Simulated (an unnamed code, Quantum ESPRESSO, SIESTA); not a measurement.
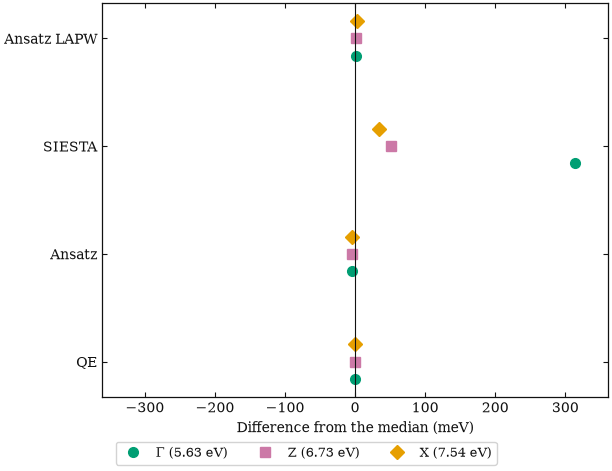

Lowest conduction level at each named k point, counted from the valence-band top at Γ, for SiO₂, space group P1 (No. 1), 12 atoms in the cell, atoms moved at random, drawn with an rms of 0.05 Å; a = 4.98 Å, b = 4.98 Å, c = 6.96 Å, α = 90.00°, β = 90.00°, γ = 90.00°. Four runs by three programs used PBE (no spin polarisation, no spin-orbit coupling) on the same cell and 6×6×4 k mesh. The plot shows each result less the median of the plane-wave and all-electron runs, which the legend gives. In reduced coordinates of the cell that was run, Z is (0, 0, 0.5) and X is (0, 0.5, 0). The cell is at 7 GPa in the unnamed code.

### How well do the programs agree?

The plane-wave and all-electron programs (unnamed code, Quantum ESPRESSO and unnamed-code LAPW) agree within 6 meV at these points. SIESTA departs by up to +314 meV (at Γ).

| program | kind | valence electrons | Γ (eV) | Z (eV) | X (eV) |
| --- | --- | --- | --- | --- | --- |
| Quantum ESPRESSO | plane waves | 64 | 5.628 | 6.732 | 7.541 |
| unnamed code | plane waves | 64 | 5.623 | 6.728 | 7.537 |
| SIESTA | local basis | 64 | 5.942 | 6.783 | 7.575 |
| unnamed-code LAPW | all-electron | – | 5.629 | 6.733 | 7.543 |

Settings. SSSP 1.3 efficiency PBE, 748 eV cutoff, Fermi-Dirac smearing of 0.05 eV (Quantum ESPRESSO 7.5). Unnamed-code PAW, 420 eV cutoff, Fermi-Dirac smearing of 0.05 eV (unnamed code). PseudoDojo 0.4 standard (PBE files), DZP (energy shift 0.003 Ry) basis, Fermi-Dirac smearing of 0.05 eV (SIESTA 5.4.2). all-electron LAPW, Fermi-Dirac smearing of 0.05 eV (unnamed code).

The cell was measured hot, at 340 K. LDA, GGA and most meta-GGA functionals understate gaps. SIESTA: the basis of atomic orbitals isn't converged, which shifts gaps and empty levels.

Wall times with 12 atoms in the input: PBE single point in the unnamed code (2 runs), 21 s to 2.4 min each on 4 to 8 threads. Each time covers all that its run computed. The hosts were shared, so the times are rough. The unnamed code was a development build.
